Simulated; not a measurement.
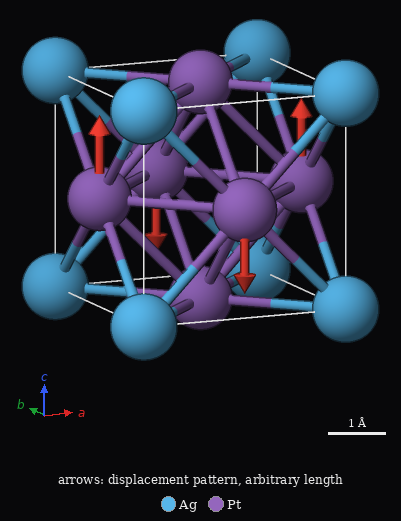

Normal modes of a crystal of AgPt3 at 0.98 times its rest volume, space group Pm-3m (No. 221), at the zone centre. The optical levels lie at 131 (×3), 142 (×3), 219 (×3) cm⁻¹. One mode is drawn. Displacements are drawn as red arrows; their common scale and sign are arbitrary. Style: ball-and-stick. Shown: the cell of the calculation, slightly off an axis.

These are results of DFT LDA, scalar-relativistic, plane waves, PAW, not measurements. (plane-wave cutoff 420 eV; k-point mesh 12 × 12 × 12; occupations fermi dirac; smearing width 0.15 eV; no spin polarisation)

The frequencies depend somewhat on the k-mesh and the smearing.

**To which level does it belong?**

The level at 131 cm⁻¹. This is the T₂u mode (triply degenerate; one member of the set is drawn), the lowest optical level, silent by symmetry (neither infrared- nor Raman-active). The Ag atoms stay at rest; atoms of one kind move against one another, with no net shift of their sublattice.

Time and hardware: the LDA phonon run behind this took 11 min on one thread of Arm Neoverse V1, with a peak memory of 2 GiB. Command: `dft run input.yaml --threads 1 --pin off --max-ram 3072MiB --backend cpu --events-out ev --progress --plain --runs-dir out`. The host was shared, and the program was a development build.
